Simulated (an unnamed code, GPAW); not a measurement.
Misses of the computed equilibrium volume against measured values for 14 crystals, in order of the measured value (5.67 to 30.32 Å³/atom). Calculated with the unnamed code, GPAW for static lattices; spin-orbit coupling is off unless named.

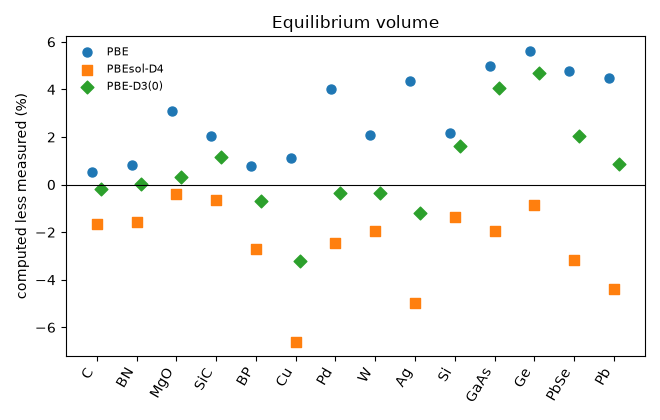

> Read the plot: how do the levels err?

PBE-D3(0) lies closest. Mean absolute errors: PBE-D3(0) 1.5, PBEsol-D4 2.5, PBE 2.9 %; mean signed errors: PBE +2.9, PBEsol-D4 -2.5, PBE-D3(0) +0.6. The worst miss is PBEsol-D4 on Cu (-6.6). Measured values as reported or quoted in COD entry, doi:10.1021/ja01156a043; arxiv:1906.04101; COD entry, doi:10.1107/S0021889875010965; pmc:9505936, doi:10.3390/ma15186229; arxiv:1807.05012; arxiv:1608.01376; COD entry, doi:10.1107/S0108270187091509; pmc:10405594, doi:10.1107/S1600576723004302; COD entry, doi:10.1063/1.1698520; arxiv:2311.02034; pmc:10490242, doi:10.3390/nano13172448; arxiv:1010.2317; arxiv:2204.14071; arxiv:cond-mat/0702656.

The unnamed code was a development build.
